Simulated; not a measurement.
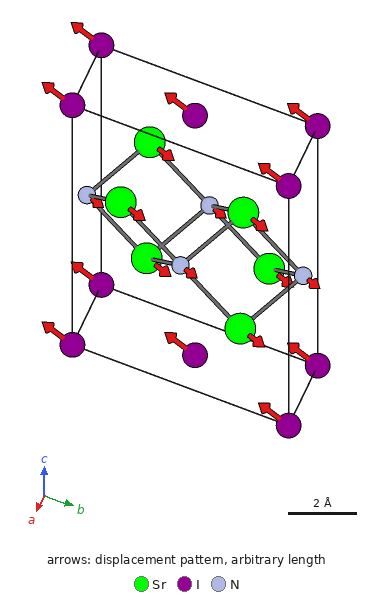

The lowest mode of solid Sr₂IN, space group R-3m (No. 166), at the zone centre of a doubled cell. Displacements are drawn as red arrows; their common scale and sign are arbitrary. A ball-and-stick model of the cell of the calculation, seen from a free direction. Only the shorter bonds are drawn.

Level of theory: DFT PBEsol, scalar-relativistic, plane waves, PAW. Settings: plane-wave cutoff 420 eV; k-point mesh 8 × 4 × 4; occupations gaussian; smearing width 0.05 eV; no spin polarisation.

Frequencies are those without the non-analytic (LO–TO) term.

**Is the structure stable against all modes at this point?**

Yes: this softest mode has a real frequency, and so have all others here. That speaks for this wave vector alone: the rest of the zone wasn't checked in this run. This is a doubly degenerate mode (one member of the set is drawn) at 1.98 THz, the lowest level (the three translations aside). The I sublattice moves against the Sr and N sublattices, along [1 1 0] of the drawn cell; the kinetic energy is shared as I 60 %, Sr 38 %, N 2 %. It repeats in both halves of the doubled cell: it is a zone-centre mode of the crystal.

The PBEsol phonon run behind this took 1.7 min of wall time on 2 threads of Intel Xeon 6975P-C (Granite Rapids), with a peak memory of 0.98 GiB. The command was `dft run input.yaml --threads 2 --pin off --max-ram 5120MiB --backend cpu --events-out ev --progress --plain --runs-dir out`. The host was shared with other jobs. The program was a development build.
